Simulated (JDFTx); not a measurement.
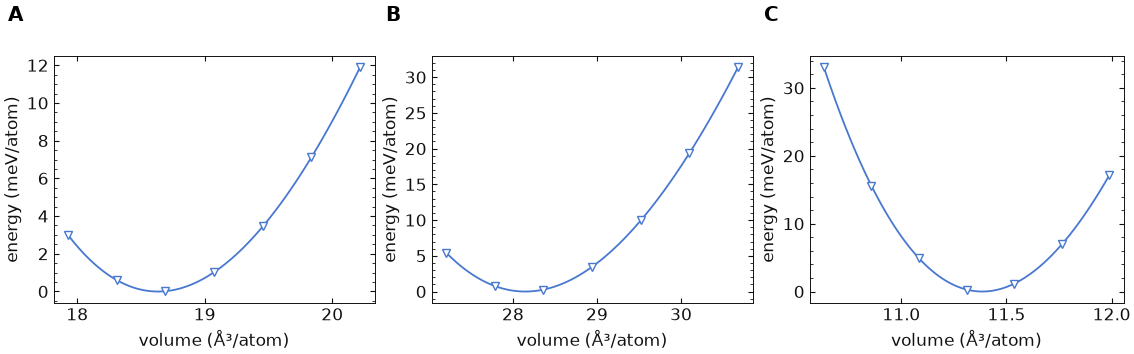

Each panel shows the energy against volume for one of these solids: CdSe, F-43m (No. 216); GaN, P6_3mc (No. 186); KF, Fm-3m (No. 225).

Calculation (JDFTx 1.7.0 (patched build)): plane-wave DFT, no spin polarisation; energies at scaled volumes of the given cell, shape and fractions fixed, counted from the fit's minimum, third-order Birch-Murnaghan fit. Level: PBEsol.

Q: Which panel belongs to which solid?

A: A is KF (energy from 0.02 meV/atom to 11.89 meV/atom, V0 18.63 Å³/atom, B0 33.3 GPa); B is CdSe (energy from 0.27 meV/atom to 31.39 meV/atom, V0 28.15 Å³/atom, B0 52 GPa); C is GaN (energy from 0.29 meV/atom to 33.04 meV/atom, V0 11.38 Å³/atom, B0 188 GPa).

For GaN, limits of the calculation: shape and atomic fractions are frozen while scaling, which makes layered, chain and framework solids too stiff.
